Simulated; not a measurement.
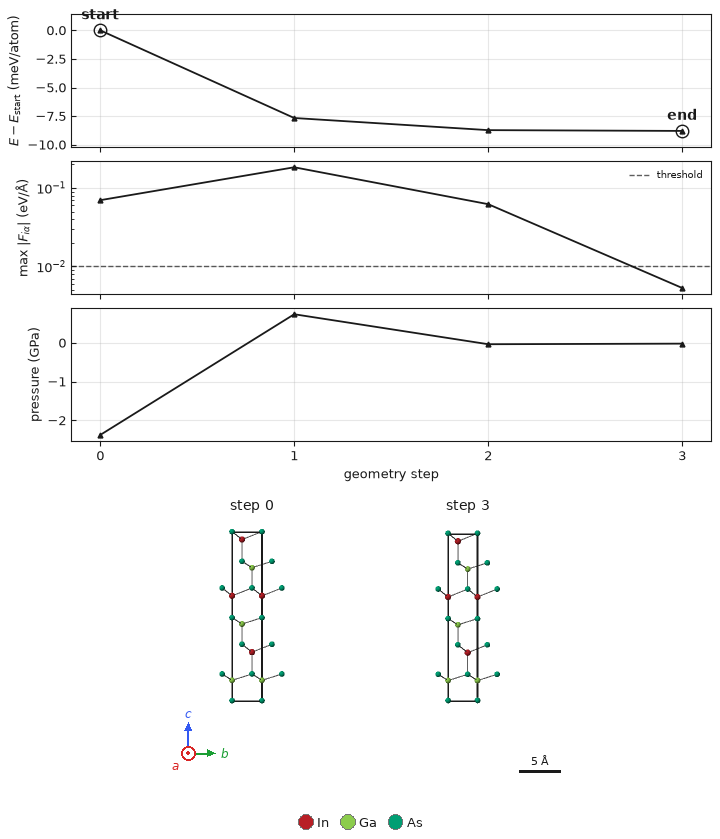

First and last geometry of a relaxation of a crystal of InGaAs2 (set up in R3m), with the history of the run. A ball-and-stick model of the conventional cell (3 times the calculation's cell), seen along the a axis. Lengths and directions refer to the drawn axes.

Case: relaxed functional: r2SCAN.

Theory: DFT r2SCAN, scalar-relativistic, plane waves, PAW.

The input:
```yaml
crystal:
  lattice:
    - [2.1144150349, 1.2207580896, 6.9005105933]
    - [-2.1144150349, 1.2207580896, 6.9005105933]
    - [0.0, -2.4415161791, 6.9005105933]
  atoms:
    - { symbol: In, position: [0.624858, 0.624858, 0.624858] }
    - { symbol: Ga, position: [0.124789, 0.124789, 0.124789] }
    - { symbol: As, position: [0.00475, 0.00475, 0.00475] }
    - { symbol: As, position: [0.495604, 0.495604, 0.495604] }
basis:
  ecutwfc: 500
kpoints:
  mp_grid: { grid: [12, 12, 12] }
hamiltonian:
  xc: r2scan
scf:
  occupations: { method: gaussian, width: 0.1 }
output:
  forces: true
  stress: true
  eigenvalues: true
relax:
  adjacent_minimum: "off"
  f_tol: 0.01
  max_steps: 60
  cell: { stress_tol: 0.05 }
```

Launched with:
```bash
dft run input.yaml --threads 1 --pin off --max-ram 2560MiB --backend cpu --events-out ev --progress --plain --runs-dir out
```

Question: Did the run converge, and what did it change?

Answer: The run was cut off at its time limit before it had confirmed the relaxation, so the last structure need not be the relaxed one. After 3 geometry steps the energy has fallen by 8.8 meV per atom. The largest force component goes from 0.07 to 0.0053 eV/Å. Pressure: −2.37 GPa at the start and −0.02 GPa at the end. The largest move relative to the cell is that of As3, 0.011 Å along +c. Largest moves by element: As 0.011 Å, In 0.008 Å. Ga stays in place. The volume changes by −4.1 %, with a = b 4.229 → 4.164 Å (−1.5 %), c 20.702 → 20.483 Å (−1.1 %). Some distances before and after: Ga2–As4 2.562 → 2.522 Å, Ga2–As3 2.485 → 2.448 Å, In1–As4 2.676 → 2.644 Å, In1–As3 2.625 → 2.593 Å. The space group stays R3m (No. 160). The run took 19 min on 1 thread of Intel(R) Xeon(R) Processor @ 2.50GHz (Skylake/Cascade Lake) (shared host), peak memory 1.1 GiB.
